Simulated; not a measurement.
**Geometry relaxation of Ca₃F₇ (part 1 of 3)**

- system: Ca₃F₇ (slab, 10 atoms in the cell)
- method: DFT PBEsol, scalar-relativistic, plane waves, PAW, spin-polarised

The structure derives from an entry of the Crystallography Open Database. The input holds or restrains some coordinates. It belongs to a series of runs on one base structure; here: F put at a top F site. Figures and captions count atoms from 1; the log counts them from 0 in places.

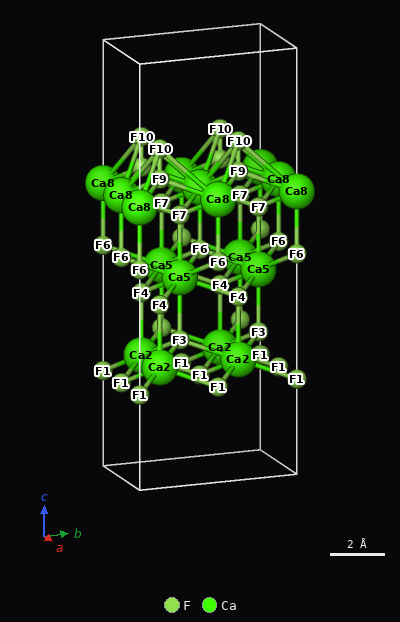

**Figure 1.** The input geometry (ball-and-stick view of the 2 × 2 repeat of the cell, with the vacuum cut short, seen slightly off an axis; atoms are numbered from 1 in the order of the input). An atom can appear more than once, as a periodic image.

**The input**
```yaml
crystal:
  lattice:
    - [3.8330589194, 0.0, 0.0]
    - [-1.9165294597, 3.3195263984, 0.0]
    - [0.0, 0.0, 26.8241987556]
  atoms:
    - { symbol: F, position: [0.0, 0.0, 0.3168780577] }
    - { symbol: Ca, position: [0.6666666667, 0.3333333333, 0.3460464918] }
    - { symbol: F, position: [0.3333333333, 0.6666666667, 0.375214926] }
    - { symbol: F, position: [0.6666666667, 0.3333333333, 0.4335517944] }
    - { symbol: Ca, position: [0.3333333333, 0.6666666667, 0.4626169934] }
    - { symbol: F, position: [0.0, 0.0, 0.4920093034] }
    - { symbol: F, position: [0.3333333333, 0.6666666667, 0.5498192884] }
    - { symbol: Ca, position: [0.0, 0.0, 0.5790803715] }
    - { symbol: F, position: [0.6666666667, 0.3333333333, 0.6089681942] }
    - { symbol: F, position: [0.6666666667, 0.3333333333, 0.6514671337], spin: 1.0 }
basis:
  ecutwfc: 420
kpoints:
  mp_grid: { grid: [9, 9, 1] }
hamiltonian:
  xc: pbesol
scf:
  occupations: { method: gaussian, width: 0.05 }
output:
  forces: true
  eigenvalues: true
  populations: true
  write_density: true
  write_potential: true
  elf: true
  volumetric_format: npy
magnetization:
  spin_polarized: true
relax:
  adjacent_minimum: "off"
  f_tol: 0.03
  max_steps: 70
  constraints: [{ sites: [0, 1, 2, 3] }]
efield:
  axis: 3
  dipole_correction: true
  ramp_width: 0.04
```

Launched with:
```bash
dft run input.yaml --threads 2 --pin off --max-ram 5120MiB --backend cpu --events-out ev --progress --plain --runs-dir out
```

**Log**
```
Engine: dft, x86_64-unknown-linux-gnu
Pseudopotentials: kind: paw
Pseudopotential: F, paw, valence charge 7, recommended cutoff 420 eV (normal), F.paw
Pseudopotential: Ca, paw, valence charge 10, recommended cutoff 420 eV (normal), Ca.paw
Functional definition: PBEsol
  exchange = pbesol_x
  correlation = pbesol_c
Crystal: 10 atoms, lattice volume = 341.310 Å³
Basis set: ecut = 420 eV, 6677 PW (Γ), exchange–correlation on 54×54×360 points (8 copies of the dense FFT grid, shifted against one another)
Bands: 50, of which v1, the nominal top of the filled ones, is band 40 counted from 1 (39 counted from 0)
Symmetry: 6 space group operations
k-points: 12 of 81 (time reversal used)
Non-local potential: F, projectors of the file, l = 0: 2, l = 1: 2, l = 2: 1
Non-local potential: Ca, projectors of the file, l = 0: 3, l = 1: 2, l = 2: 2
PAW form: soft (Blöchl's): semilocal exchange-correlation on the pseudo side does not see the compensation charge
PAW frozen core: F, regenerated for the run's functional, and the local potential with it (the file was generated under x = pbe(κ = 0.804, μ = 0.2195149727645171), c = pbe(β = 0.06672455060314922))
PAW frozen core: Ca, regenerated for the run's functional, and the local potential with it (the file was generated under x = pbe(κ = 0.804, μ = 0.2195149727645171), c = pbe(β = 0.06672455060314922))
PAW one-centre angular grid: F, 110 points (default); XC on 64 Gauss nodes
PAW one-centre angular grid: Ca, 110 points (default); XC on 64 Gauss nodes
Initial density: superposition of atomic densities (neutral atoms: chi_scale 0, normalization atom)
Starting moments: Σ|m| = 1 μB on 1 of 10 sites
Initial wavefunctions: pseudopotential atomic-orbital guess
Functional: x = pbesol(κ = 0.804, μ = 0.12345679012345678), c = pbesol(β = 0.046)
SCF iter   1: F=—  HF=-10994.254791 eV  |F-HF|=—  |Δ(HF+E_count)|=         —  Δρ=4.23e-2 (↑4.23e-2 ↓4.05e-2)  dr2=2.46e1  dr2_m=1.10e0  M=0.122 μB ∫|m|=0.248 μB  β_m=0.30  ethr=3.10e-3  p=-0.000 e·Å  D=-4.18e-7 V/Å  ΔV_dip=0.00 eV  dr2_dipole=2.86e0  V_vac-E_F(+/−)=4.13/4.13 eV  ⟨swp⟩=16.8  Hψ=8202  notcnv=0  defer=6
efield: sawtooth ramp at fractional position 0.9642 (placed from the atoms, in the widest stretch of the axis that holds none; the zero of the levels goes with the place), width 0.0400; the density the first Hamiltonian is built on has a dipole p = -0.000 e·Å; the dipole correction subtracts the counter field D = -4.18e-7 V/Å, which shifts the + side's vacuum level by +0.00 eV against the − side's; the planar-averaged density in the ramp window peaks in size at 8.9e-7 e/Å³
preconditioner: auto → LDOS  [metal: Δε(μ)=0.026 eV  Ē_g=12.128 eV  σ=0.050 eV  W_gap=0.28  n_scr=72 (ndim 8)  ℏωp=12.9 eV  f_vac=0.575  D(μ)=7.03/eV (n_scr^D=34)]
spin=Collinear: LDOS preconditioning applied to the charge; magnetization (m = ρ↑ − ρ↓) channel mixes plain (no charge-response kernel on spin).
SCF iter   2: F=—  HF=-10991.058786 eV  |F-HF|=—  |Δ(HF+E_count)|=    3.20e0  Δρ=2.84e-2 (↑2.84e-2 ↓2.35e-2)  dr2=1.21e1  dr2_m=5.68e-1  M=0.267 μB ∫|m|=0.346 μB  β_m=0.30  ethr=3.10e-3  p=-0.004 e·Å  D=-2.14e-3 V/Å  ΔV_dip=0.06 eV  dr2_dipole=1.81e0  V_vac-E_F(+/−)=3.36/3.30 eV  ⟨swp⟩=2.9  Hψ=2498  notcnv=0  defer=46  κ⁻¹=1.0e0(r=1)
SCF iter   3: F=—  HF=-10989.235286 eV  |F-HF|=—  |Δ(HF+E_count)|=    1.82e0  Δρ=1.91e-2 (↑1.91e-2 ↓1.09e-2)  dr2=1.77e0  dr2_m=2.81e-1  M=0.355 μB ∫|m|=0.400 μB  β_m=0.30  ethr=3.10e-3  p=-0.004 e·Å  D=-2.07e-3 V/Å  ΔV_dip=0.06 eV  dr2_dipole=8.31e-2  V_vac-E_F(+/−)=2.33/2.28 eV  ⟨swp⟩=5.6  Hψ=3243  notcnv=0  defer=54  κ⁻¹=7.2e-2(r=2)
SCF iter   4: F=—  HF=-10989.185407 eV  |F-HF|=—  |Δ(HF+E_count)|=   4.99e-2  Δρ=1.22e-2 (↑1.22e-2 ↓7.42e-3)  dr2=8.05e-1  dr2_m=1.41e-1  M=0.461 μB ∫|m|=0.477 μB  β_m=0.30  ethr=2.24e-3  p=-0.019 e·Å  D=-1.03e-2 V/Å  ΔV_dip=0.28 eV  dr2_dipole=2.37e-2  V_vac-E_F(+/−)=2.36/2.09 eV  ⟨swp⟩=4.0  Hψ=1942  notcnv=0  defer=74  κ⁻¹=1.6e-2(r=3)
SCF iter   5: F=—  HF=-10989.253074 eV  |F-HF|=—  |Δ(HF+E_count)|=   6.77e-2  Δρ=7.33e-3 (↑7.33e-3 ↓5.39e-3)  dr2=2.63e-1  dr2_m=6.77e-2  M=0.510 μB ∫|m|=0.518 μB  β_m=0.30  ethr=1.02e-3  p=-0.045 e·Å  D=-2.36e-2 V/Å  ΔV_dip=0.63 eV  dr2_dipole=1.21e-3  V_vac-E_F(+/−)=2.38/1.75 eV  ⟨swp⟩=5.4  Hψ=1980  notcnv=0  defer=70  κ⁻¹=2.9e-3(r=4)
SCF iter   6: F=—  HF=-10989.388648 eV  |F-HF|=—  |Δ(HF+E_count)|=   1.36e-1  Δρ=4.53e-3 (↑4.53e-3 ↓4.16e-3)  dr2=9.04e-2  dr2_m=3.43e-2  M=0.522 μB ∫|m|=0.527 μB  β_m=0.30  ethr=3.33e-4  p=-0.078 e·Å  D=-4.11e-2 V/Å  ΔV_dip=1.10 eV  dr2_dipole=7.85e-6  V_vac-E_F(+/−)=2.57/1.47 eV  ⟨swp⟩=5.5  Hψ=2222  notcnv=0  defer=68  κ⁻¹=6.6e-4(r=5)
SCF iter   7: F=—  HF=-10989.453898 eV  |F-HF|=—  |Δ(HF+E_count)|=   6.52e-2  Δρ=2.69e-3 (↑2.69e-3 ↓2.58e-3)  dr2=2.71e-2  dr2_m=1.82e-2  M=0.519 μB ∫|m|=0.523 μB  β_m=0.30  ethr=1.14e-4  p=-0.114 e·Å  D=-6.02e-2 V/Å  ΔV_dip=1.61 eV  dr2_dipole=3.23e-3  V_vac-E_F(+/−)=2.87/1.26 eV  ⟨swp⟩=5.2  Hψ=2505  notcnv=0  defer=85  κ⁻¹=1.6e-4(r=6)
SCF iter   8: F=—  HF=-10989.459876 eV  |F-HF|=—  |Δ(HF+E_count)|=   5.98e-3  Δρ=1.96e-3 (↑1.86e-3 ↓1.96e-3)  dr2=1.75e-2  dr2_m=9.90e-3  M=0.530 μB ∫|m|=0.534 μB  β_m=1.20  ethr=3.43e-5  p=-0.123 e·Å  D=-6.54e-2 V/Å  ΔV_dip=1.75 eV  dr2_dipole=3.99e-3  V_vac-E_F(+/−)=2.98/1.22 eV  ⟨swp⟩=2.8  Hψ=1360  notcnv=0  defer=80
Mixer restart at iter 8: flushing history
spin-set hold released at iteration 8 (site moments contracting): the magnetisation degrees of freedom join the quasi-Newton model from the next iteration; the mixer history was flushed
SCF iter   9: F=—  HF=-10989.473787 eV  |F-HF|=—  |Δ(HF+E_count)|=   1.39e-2  Δρ=9.35e-4 (↑9.35e-4 ↓8.04e-4)  dr2=1.49e-2  dr2_m=1.25e-3  M=0.650 μB ∫|m|=0.653 μB  β_m=0.30  ethr=2.22e-5  p=-0.121 e·Å  D=-6.44e-2 V/Å  ΔV_dip=1.73 eV  dr2_dipole=3.83e-3  V_vac-E_F(+/−)=3.01/1.29 eV  ⟨swp⟩=2.6  Hψ=2044  notcnv=0  defer=79
density mixer auto → msr1: a metal under ldos (density of states about μ 0.49 of a free-electron gas's, 72 screened modes)
SCF iter  10: F=—  HF=-10989.478987 eV  |F-HF|=—  |Δ(HF+E_count)|=   5.20e-3  Δρ=7.53e-4 (↑7.53e-4 ↓7.11e-4)  dr2=1.31e-2  dr2_m=8.84e-4  M=0.667 μB ∫|m|=0.670 μB  β_m=0.65  ethr=1.88e-5  p=-0.120 e·Å  D=-6.34e-2 V/Å  ΔV_dip=1.70 eV  dr2_dipole=3.19e-3  V_vac-E_F(+/−)=3.01/1.31 eV  ⟨swp⟩=2.3  Hψ=1371  notcnv=0  defer=80
SCF iter  11: F=—  HF=-10989.491191 eV  |F-HF|=—  |Δ(HF+E_count)|=   1.22e-2  Δρ=5.31e-4 (↑4.51e-4 ↓5.31e-4)  dr2=1.32e-2  dr2_m=4.83e-4  M=0.778 μB ∫|m|=0.781 μB  β_m=0.82  ethr=1.66e-5  p=-0.115 e·Å  D=-6.09e-2 V/Å  ΔV_dip=1.63 eV  dr2_dipole=4.23e-3  V_vac-E_F(+/−)=2.99/1.36 eV  ⟨swp⟩=4.3  Hψ=2188  notcnv=0  defer=80
SCF iter  12: F=—  HF=-10989.491900 eV  |F-HF|=—  |Δ(HF+E_count)|=   7.09e-4  Δρ=4.30e-4 (↑3.44e-4 ↓4.30e-4)  dr2=7.56e-3  dr2_m=2.47e-4  M=0.808 μB ∫|m|=0.811 μB  β_m=0.91  ethr=1.66e-5  p=-0.096 e·Å  D=-5.09e-2 V/Å  ΔV_dip=1.37 eV  dr2_dipole=8.11e-4  V_vac-E_F(+/−)=2.95/1.58 eV  ⟨swp⟩=4.7  Hψ=1551  notcnv=0  defer=84
SCF iter  13: F=—  HF=-10989.492901 eV  |F-HF|=—  |Δ(HF+E_count)|=   1.00e-3  Δρ=3.28e-4 (↑2.86e-4 ↓3.28e-4)  dr2=1.24e-3  dr2_m=4.87e-5  M=0.824 μB ∫|m|=0.827 μB  β_m=0.87  ethr=9.57e-6  p=-0.085 e·Å  D=-4.49e-2 V/Å  ΔV_dip=1.21 eV  dr2_dipole=1.01e-6  V_vac-E_F(+/−)=2.86/1.65 eV  ⟨swp⟩=4.2  Hψ=1945  notcnv=0  defer=80
SCF iter  14: F=—  HF=-10989.493321 eV  |F-HF|=—  |Δ(HF+E_count)|=   4.20e-4  Δρ=2.55e-4 (↑2.39e-4 ↓2.55e-4)  dr2=7.57e-4  dr2_m=1.83e-5  M=0.826 μB ∫|m|=0.828 μB  β_m=0.77  ethr=1.56e-6  p=-0.085 e·Å  D=-4.51e-2 V/Å  ΔV_dip=1.21 eV  dr2_dipole=1.62e-5  V_vac-E_F(+/−)=2.83/1.62 eV  ⟨swp⟩=2.2  Hψ=2091  notcnv=0  defer=80
SCF iter  15: F=—  HF=-10989.493538 eV  |F-HF|=—  |Δ(HF+E_count)|=   2.17e-4  Δρ=1.64e-4 (↑1.56e-4 ↓1.64e-4)  dr2=2.31e-4  dr2_m=3.75e-6  M=0.826 μB ∫|m|=0.829 μB  β_m=0.63  ethr=9.58e-7  p=-0.088 e·Å  D=-4.67e-2 V/Å  ΔV_dip=1.25 eV  dr2_dipole=1.96e-7  V_vac-E_F(+/−)=2.82/1.57 eV  ⟨swp⟩=2.1  Hψ=2045  notcnv=0  defer=81
SCF iter  16: F=—  HF=-10989.493616 eV  |F-HF|=—  |Δ(HF+E_count)|=   7.74e-5  Δρ=3.91e-5 (↑3.74e-5 ↓3.91e-5)  dr2=7.16e-6  dr2_m=2.19e-6  M=0.826 μB ∫|m|=0.829 μB  β_m=0.68  ethr=2.85e-8  p=-0.089 e·Å  D=-4.71e-2 V/Å  ΔV_dip=1.26 eV  dr2_dipole=9.14e-8  V_vac-E_F(+/−)=2.82/1.55 eV  ⟨swp⟩=30.8  Hψ=14334  notcnv=0
SCF iter  17: F=—  HF=-10989.493683 eV  |F-HF|=—  |Δ(HF+E_count)|=   6.77e-5  Δρ=2.55e-5 (↑2.55e-5 ↓2.10e-5)  dr2=4.79e-6  dr2_m=6.20e-7  M=0.826 μB ∫|m|=0.829 μB  β_m=0.68  ethr=9.07e-9  p=-0.089 e·Å  D=-4.72e-2 V/Å  ΔV_dip=1.27 eV  dr2_dipole=3.67e-7  V_vac-E_F(+/−)=2.81/1.55 eV  ⟨swp⟩=19.5  Hψ=11082  notcnv=0
SCF iter  18: F=—  HF=-10989.493688 eV  |F-HF|=—  |Δ(HF+E_count)|=   4.54e-6  Δρ=1.64e-5 (↑1.64e-5 ↓1.41e-5)  dr2=1.87e-6  dr2_m=1.85e-7  M=0.826 μB ∫|m|=0.829 μB  β_m=0.63  ethr=6.06e-9  p=-0.089 e·Å  D=-4.71e-2 V/Å  ΔV_dip=1.26 eV  dr2_dipole=7.71e-9  V_vac-E_F(+/−)=2.81/1.55 eV  ⟨swp⟩=17.9  Hψ=10492  notcnv=0
SCF iter  19: F=-10989.493691 eV  HF=-10989.493691 eV  |F-HF|=1.50e-7  |Δ(HF+E_count)|=   2.74e-6  Δρ=5.89e-6 (↑5.89e-6 ↓5.25e-6)  dr2=3.26e-7  dr2_m=1.49e-8  M=0.826 μB ∫|m|=0.829 μB  ethr=2.37e-9  p=-0.089 e·Å  D=-4.71e-2 V/Å  ΔV_dip=1.26 eV  dr2_dipole=1.06e-9  V_vac-E_F(+/−)=2.81/1.55 eV  ⟨swp⟩=17.0  Hψ=10083  notcnv=0
SCF 1 converged in 19 iterations: F = -10989.493691 eV  dr2 = 3.26e-7
  greatest PAW one-centre occupation: 0.996 electrons in one spin orbital (limit 2), on the Ca atom at site 4 (counted from 0), in its partial waves of l = 0
relax step   1: F+E_penalty+E_count = -10989.49369077 eV  Δ(F+E_penalty+E_count) = +0.000e0 eV  max|allowed force component| = 2.796e1 eV/Å  Δτ_max = 0.0000 Å  (19 SCF iters, dr2 threshold 2.25e-5 eV, accepted)
Initial density: handed on by an earlier stage of this run
Starting moments: Σ|m| = 1 μB on 1 of 10 sites; this step starts from the density that it was given
Initial wavefunctions: those handed on with the density
```

Time and hardware: the PBEsol relaxation behind this (10 atoms in its input) took 54 s of wall time on 2 threads of AMD EPYC 9R45 (Zen 5), with a peak memory of 0.84 GiB. The host was shared, so the time is rough. The program was a development build.
